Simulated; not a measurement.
```xyz
3
Lattice="3.1613 0.0000 0.0000 -1.5806 2.7378 0.0000 0.0000 0.0000 15.9073" Properties=species:S:1:pos:R:3 pbc="T T T"
W     0.0000    1.8252    0.0000
S     1.5807    0.9126   14.3320
S     1.5807    0.9126    1.5753
```

Space group P-6m2; a structure from a database of computed crystals, not necessarily the ambient phase; changed on purpose from its base cell (volume × 0.94, shape and atoms relaxed).

Level of theory: DFT PBE+D3(BJ), scalar-relativistic, plane waves, PAW.

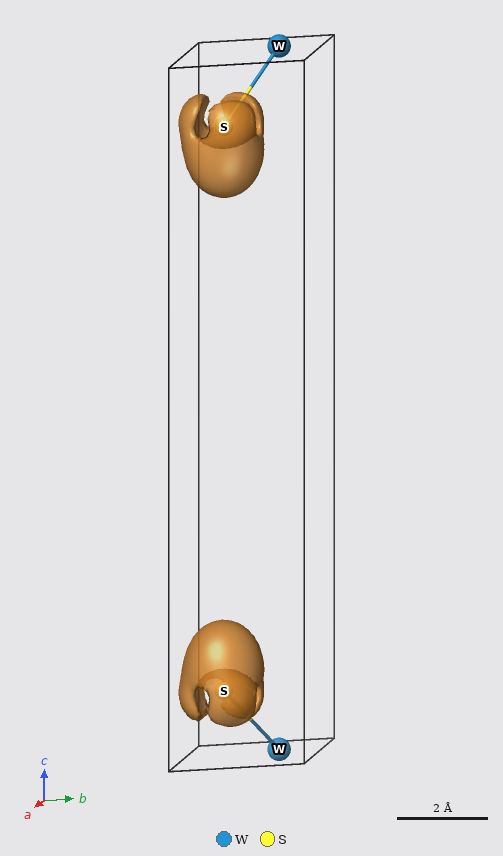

WS2. Isosurface of the electron localisation function at 0.8 (orange), seen slightly off an axis. Only the valence region is drawn (cores and ρ < 0.01 e/Å³ removed). Sticks mark near contacts.

Q: Describe the localisation domains.

A: At this value the surface marks out two regions wrapped around S (the valence shell of each), counted in one cell of 3 atoms. Any copies at cell faces, edges or corners count once. Profiles from the grid: W–S (2.41 Å): the ELF peaks at about 0.85 in the valence shell of S, 0.8 Å from its nucleus, and is about 0.50 at the midpoint.

The PBE+D3(BJ) fixed-volume relaxation behind this (3 atoms in its input) took 21 s on one thread of AMD EPYC 9R14 (Zen 4). Launch command: `dft run input.yaml --threads 1 --pin off --max-ram 2560MiB --backend cpu --events-out ev --progress --plain --runs-dir out`. The host was shared with other jobs. The program was a development build.
